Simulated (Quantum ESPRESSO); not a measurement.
## Ti: single-point calculation (part 2 of 2)

Ti (Im-3m, 1 atom in the cell); Kohn-Sham DFT of a periodic cell, PBE with D3(BJ), PseudoDojo 0.4.1 SR PBE standard, no spin polarisation (Quantum ESPRESSO 7.5); cutoff 1142.88 eV, 11×11×11 k-mesh, fermi-dirac of 0.05 eV. The structure derives from an entry of the Crystallography Open Database. The volume is scaled by 1.02.

Geometry of the input (Å; fractional positions):
```
-1.6519  1.6519  1.6519
1.6519  -1.6519  1.6519
1.6519  1.6519  -1.6519
Ti 0.0000  0.0000  0.0000
```

Output, continued:
```
   -43.9102 -20.3354 -20.0474 -19.9260   9.5360  12.5542  12.7460  14.9611
    15.4856  15.7685  24.1249  26.6465

          k = 0.3936 0.3149 0.0787 (  1586 PWs)   bands (ev):

   -43.8869 -20.4464 -20.0934 -19.9273  10.2355  12.3212  12.9616  15.1348
    15.5920  16.6035  21.9201  25.7815

          k = 0.4724 0.3936 0.0787 (  1582 PWs)   bands (ev):

   -43.8782 -20.4873 -20.1105 -19.9278  10.3911  12.2385  13.2863  15.1718
    15.6808  16.9877  20.9336  25.4607

          k = 0.3149 0.1575 0.1575 (  1585 PWs)   bands (ev):

   -43.9140 -20.2990 -20.0382 -19.9466   9.4547  12.5281  12.7314  14.8138
    15.5104  15.7700  25.4449  25.6748

          k = 0.3936 0.2362 0.1575 (  1586 PWs)   bands (ev):

   -43.8894 -20.3880 -20.1081 -19.9565  10.4155  12.2298  12.6006  14.9809
    15.5958  16.8009  23.0843  24.6033

          k = 0.4724 0.3149 0.1575 (  1589 PWs)   bands (ev):

   -43.8747 -20.4354 -20.1567 -19.9600  10.8218  12.2147  12.6868  15.1367
    15.6798  17.7406  21.1805  24.0008

          k = 0.4724 0.2362 0.2362 (  1585 PWs)   bands (ev):

   -43.8735 -20.3917 -20.1974 -19.9733  11.1936  11.9742  12.4755  15.1497
    15.6011  18.1112  22.2300  22.3073

          k = 0.5511 0.3149 0.2362 (  1579 PWs)   bands (ev):

   -43.8675 -20.3716 -20.2538 -19.9779  11.4499  12.0873  12.2680  15.2938
    15.5707  19.2188  20.7449  21.9471

          k = 0.1575 0.1575 0.1575 (  1568 PWs)   bands (ev):

   -43.9477 -20.1662 -19.9424 -19.9424   8.2401  12.9296  12.9296  14.8551
    15.1402  15.1402  27.5226  27.5226

          k = 0.2362 0.2362 0.1575 (  1584 PWs)   bands (ev):

   -43.9203 -20.2920 -20.0046 -19.9474   9.2873  12.5521  12.5788  15.1255
    15.3338  15.7653  25.4154  26.4683

          k = 0.3149 0.3149 0.1575 (  1579 PWs)   bands (ev):

   -43.8950 -20.3926 -20.0749 -19.9520  10.2636  12.2696  12.5110  15.2273
    15.4736  16.7389  22.9785  25.5483

          k = 0.3936 0.3936 0.1575 (  1582 PWs)   bands (ev):

   -43.8799 -20.4476 -20.1207 -19.9548  10.6415  12.1207  12.9328  15.3080
    15.5520  17.5149  21.1648  25.0169

          k =-0.0000-0.0000 0.1575 (  1557 PWs)   bands (ev):

   -43.9763 -19.9719 -19.9372 -19.9372   7.2619  13.5065  13.5065  13.7434
    14.7811  15.3904  28.7525  30.0856

          k = 0.3149 0.2362 0.2362 (  1588 PWs)   bands (ev):

   -43.8980 -20.3652 -20.0541 -19.9828  10.3246  12.2009  12.3138  15.2344
    15.4649  16.8221  24.3239  24.4950

          k = 0.3936 0.3149 0.2362 (  1584 PWs)   bands (ev):

   -43.8810 -20.3935 -20.1324 -19.9968  11.0536  12.0505  12.3449  15.3423
    15.5569  17.9233  22.0668  23.6408

          k = 0.4724 0.3936 0.2362 (  1585 PWs)   bands (ev):

   -43.8746 -20.3948 -20.1722 -20.0007  11.1722  12.0191  12.5814  15.3989
    15.5831  18.6494  20.8165  23.3404

          k = 0.0000-0.0787 0.2362 (  1572 PWs)   bands (ev):

   -43.9528 -20.0877 -19.9786 -19.9457   8.0052  13.2804  13.3592  14.2391
    14.4512  15.5135  27.7004  29.0544

          k = 0.4724 0.3149 0.3149 (  1589 PWs)   bands (ev):

   -43.8726 -20.3396 -20.2249 -20.0203  11.5542  11.9983  12.2385  15.4563
    15.5635  19.3427  21.2948  21.6533

          k =-0.0000-0.1575 0.3149 (  1579 PWs)   bands (ev):

   -43.9219 -20.2479 -20.0324 -19.9451   9.0510  12.9334  12.9347  14.5459
    15.0539  15.6119  25.4735  27.6601

          k = 0.0787-0.0787 0.3149 (  1572 PWs)   bands (ev):

   -43.9262 -20.1960 -20.0261 -19.9724   8.8831  13.0069  13.2017  14.2439
    14.8058  15.6722  26.7271  27.2090

          k =-0.0000-0.2362 0.3936 (  1585 PWs)   bands (ev):

   -43.8933 -20.3928 -20.0814 -19.9440   9.9984  12.6346  12.7291  14.8347
    15.7663  15.9381  23.0026  26.6389

          k = 0.0787-0.1575 0.3936 (  1581 PWs)   bands (ev):

   -43.8972 -20.3248 -20.0875 -19.9780   9.9034  12.5069  12.9863  14.4746
    15.5403  15.9625  24.3978  25.9560

          k =-0.0000-0.3149 0.4724 (  1580 PWs)   bands (ev):

   -43.8763 -20.4777 -20.1103 -19.9433  10.3937  12.4644  12.9742  14.9338
    16.1357  16.5553  21.2179  26.0639

          k = 0.0787-0.2362 0.4724 (  1590 PWs)   bands (ev):

   -43.8749 -20.4235 -20.1363 -19.9780  10.6025  12.3616  12.7717  14.7403
    15.9002  16.8486  22.0512  25.1555

          k = 0.1575-0.1575 0.4724 (  1589 PWs)   bands (ev):

   -43.8744 -20.3813 -20.1674 -19.9918  10.7758  12.0526  12.8959  14.6898
    15.6660  17.0474  23.3812  23.5120

          k =-0.7873-0.3149-0.3149 (  1586 PWs)   bands (ev):

   -43.8666 -20.4601 -20.1545 -19.9776  10.7610  12.5583  12.5884  14.7778
    16.1571  17.4429  20.8808  24.8271

          k =-0.7086-0.2362-0.3149 (  1581 PWs)   bands (ev):

   -43.8608 -20.4035 -20.2308 -19.9950  11.2741  12.0138  12.5657  14.9648
    15.7796  18.3919  21.2851  22.8031

          k =-0.6298-0.2362-0.2362 (  1592 PWs)   bands (ev):

   -43.8556 -20.3324 -20.3324 -19.9986  11.8641  11.8641  12.1032  15.4355
    15.4355  20.2382  20.2382  21.3977

          k = 0.3149 0.3149 0.3149 (  1580 PWs)   bands (ev):

   -43.8833 -20.3748 -20.0687 -20.0687  11.2752  12.0171  12.0171  15.4794
    15.4794  17.9975  23.5084  23.7020

          k = 0.3936 0.3936 0.3149 (  1587 PWs)   bands (ev):

   -43.8745 -20.3376 -20.1631 -20.0773  11.6283  11.9413  12.2026  15.5215
    15.5809  19.2394  21.3938  23.0832

          k = 0.0000 0.0000 0.3149 (  1581 PWs)   bands (ev):

   -43.9308 -20.1183 -20.0216 -20.0216   8.6862  13.5562  13.5562  13.6561
    14.2912  15.7265  27.6165  29.1208

          k = 0.4724 0.3936 0.3936 (  1577 PWs)   bands (ev):

   -43.8722 -20.2412 -20.2412 -20.1166  11.8257  12.0503  12.0503  15.5866
    15.5866  20.8077  20.8077  21.4118

          k =-0.0000-0.0787 0.3936 (  1582 PWs)   bands (ev):

   -43.9018 -20.2369 -20.0774 -20.0400   9.6253  12.8198  13.4446  13.9694
    14.9478  15.8904  25.9618  27.4832

          k =-0.0000-0.1575 0.4724 (  1579 PWs)   bands (ev):

   -43.8751 -20.3639 -20.1283 -20.0365  10.4846  12.2647  13.2234  14.3630
    15.8322  16.3002  23.3302  26.6089

          k = 0.0787-0.0787 0.4724 (  1592 PWs)   bands (ev):

   -43.8752 -20.3152 -20.1445 -20.0661  10.4455  12.2272  13.5122  14.2141
    15.4804  16.3108  24.8735  25.0009

          k =-0.0000-0.2362 0.5511 (  1576 PWs)   bands (ev):

   -43.8592 -20.4399 -20.1583 -20.0328  10.8645  12.1572  13.0859  14.4360
    16.4776  17.2220  21.2403  25.7544

          k = 0.0787-0.1575 0.5511 (  1587 PWs)   bands (ev):

   -43.8547 -20.3864 -20.2020 -20.0664  11.0432  11.8184  13.3022  14.5786
    15.9603  17.4437  22.3554  24.0394

          k =-0.7873-0.2362-0.2362 (  1582 PWs)   bands (ev):

   -43.8471 -20.4141 -20.2235 -20.0649  11.1845  11.7872  13.1588  14.6633
    16.2522  18.5059  20.8108  23.6416

          k =-0.7086-0.1575-0.2362 (  1579 PWs)   bands (ev):

   -43.8426 -20.3701 -20.2896 -20.0695  11.4594  11.5320  13.0007  15.2110
    15.8254  19.1946  21.4867  21.7874

          k =-0.0000-0.0000 0.4724 (  1589 PWs)   bands (ev):

   -43.8755 -20.2488 -20.1359 -20.1359  10.3220  12.3407  13.9867  13.9867
    15.0529  16.1658  26.2755  26.2755

          k =-0.0000-0.0787 0.5511 (  1581 PWs)   bands (ev):

   -43.8511 -20.3277 -20.1891 -20.1538  10.8628  11.7559  14.0916  14.3608
    15.7244  16.8524  23.7569  24.8573

          k =-0.0000-0.1575 0.6298 (  1585 PWs)   bands (ev):

   -43.8366 -20.3902 -20.2204 -20.1480  11.1049  11.4514  14.0414  14.4831
    16.3776  18.2781  21.3396  23.9254

          k = 0.0787-0.0787 0.6298 (  1586 PWs)   bands (ev):

   -43.8327 -20.3536 -20.2567 -20.1693  11.0692  11.3301  14.1242  15.0080
    16.0265  18.1463  22.6687  22.6920

          k =-0.7873-0.1575-0.1575 (  1589 PWs)   bands (ev):

   -43.8258 -20.3636 -20.2890 -20.1673  11.1183  11.1818  14.0574  15.3166
    16.1895  19.6891  20.7810  22.1981

          k =-0.0000-0.0000 0.6298 (  1577 PWs)   bands (ev):

   -43.8290 -20.3097 -20.2444 -20.2444  10.9194  11.2641  14.9268  14.9268
    15.8032  17.6688  23.2998  23.2998

          k =-0.0000-0.0787 0.7086 (  1590 PWs)   bands (ev):

   -43.8159 -20.3443 -20.2770 -20.2519  10.8826  10.9524  15.1774  15.3098
    16.2894  19.1779  21.4254  22.2468

          k =-0.7873-0.0787-0.0787 (  1590 PWs)   bands (ev):

   -43.8096 -20.3248 -20.3248 -20.2580  10.8028  10.8028  15.2585  16.1179
    16.1179  20.6491  20.6491  21.0522

          k =-0.0000-0.0000 0.7873 (  1602 PWs)   bands (ev):

   -43.8035 -20.3194 -20.3103 -20.3103  10.6605  10.6742  16.0889  16.0889
    16.2750  20.1020  21.0429  21.0429

     the Fermi energy is    12.5790 ev

!    total energy              =    -118.74091758 Ry
     estimated scf accuracy    <          1.8E-10 Ry
     smearing contrib. (-TS)   =      -0.00172726 Ry
     internal energy E=F+TS    =    -118.73919032 Ry

     The total energy is F=E-TS. E is the sum of the following terms:
     one-electron contribution =     -42.07132321 Ry
     hartree contribution      =      24.73982292 Ry
     xc contribution           =     -17.42907699 Ry
     ewald contribution        =     -83.93985990 Ry
     DFT-D3 Dispersion         =      -0.03875314 Ry

     convergence has been achieved in   8 iterations

     Forces acting on atoms (cartesian axes, Ry/au):

     atom    1 type  1   force =     0.00000000    0.00000000    0.00000000

     Total force =     0.000000     Total SCF correction =     0.000000

     Computing stress (Cartesian axis) and pressure

          total   stress  (Ry/bohr**3)                   (kbar)     P=      -87.24
  -0.00059303   0.00000000   0.00000000          -87.24        0.00        0.00
   0.00000000  -0.00059303   0.00000000            0.00      -87.24        0.00
   0.00000000   0.00000000  -0.00059303            0.00        0.00      -87.24

=------------------------------------------------------------------------------=
   JOB DONE.
=------------------------------------------------------------------------------=
```

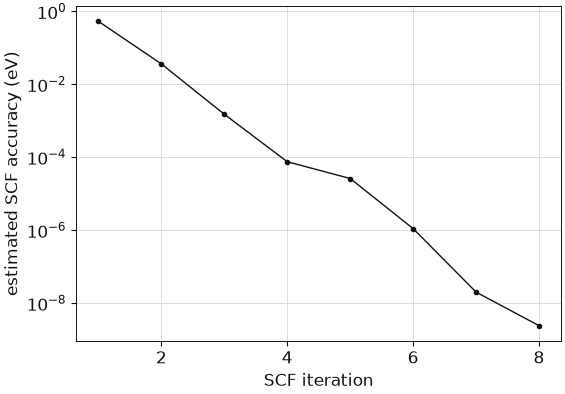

Figure 1. Convergence of the self-consistent field: estimated SCF accuracy against the iteration. The field takes 8 iterations in all.

Key numbers:

| quantity | value |
| --- | --- |
| outcome | converged |
| space group (tolerance 0.01 Å) | Im-3m (229) |
| electrons treated | 12 |
| free energy | −1615.5525 eV |
| Fermi energy | 12.579 eV |
| gap on the k-point mesh | none (metallic) |
| pressure | −8.72 GPa |
| largest force (length of the vector) | under 0.001 eV/Å |
| wall time | 15 s |
| peak memory | 0.09 GiB |

Notes:

The cell is under a tension of 8.7 GPa at this level, so it is not at its equilibrium volume.

Hardware used: one thread of Arm Neoverse N1. The host was shared with other jobs.
